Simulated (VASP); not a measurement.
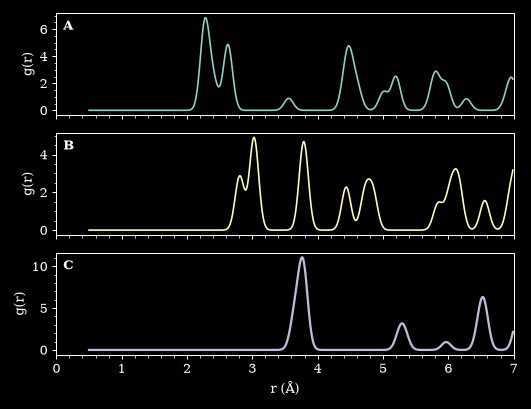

Calculated partial radial distribution functions of Eu₂O₃, each distance broadened by a Gaussian of σ = 0.07 Å. It is based on coordinates from a relaxation with VASP Kohn-Sham DFT of a periodic cell, RPBE with D3, VASP PAW PBE potentials, recommended in VASP 6.6.1.

```cif
data_structure
_symmetry_space_group_name_H-M 'P-3m1'
_symmetry_Int_Tables_number 164
_cell_length_a 3.7883
_cell_length_b 3.7883
_cell_length_c 5.9689
_cell_angle_alpha 90.000
_cell_angle_beta 90.000
_cell_angle_gamma 120.000
_cell_volume 74.18
loop_
_atom_site_label
_atom_site_type_symbol
_atom_site_symmetry_multiplicity
_atom_site_Wyckoff_symbol
_atom_site_fract_x
_atom_site_fract_y
_atom_site_fract_z
_atom_site_occupancy
Eu1 Eu 2 d 0.33333 0.66667 0.24505 1
O1 O 2 d 0.33333 0.66667 0.64809 1
O2 O 1 a 0.00000 0.00000 0.00000 1
```

### Assign each lettered curve to its atom pair.

panel A is Eu–O (first distance 2.28 Å); panel B is O–O (first distance 2.81 Å); panel C is Eu–Eu (first distance 3.65 Å).

### Tabulate the first and second shells, merging distances less than 0.12 Å apart and averaging over sites.

| pair | first shell (Å) | neighbours in it | second shell (Å) | neighbours in the second |
| --- | --- | --- | --- | --- |
| Eu–O | 2.28 | 3 O per Eu | 2.41 | 1 |
| O–O | 2.81 | 2 O per O | 3.03 | 4 |
| Eu–Eu | 3.65–3.79 | 12 Eu per Eu | 5.26–5.33 | 6 |

Time and hardware: the RPBE+D3 cell relaxation behind this (5 atoms in its input) needed 25 min of wall time on one MPI rank of Intel Xeon 6975P-C (Granite Rapids). Launch command: `mpirun -np 1 vasp_std > vasp.out`. The host was shared with other jobs.
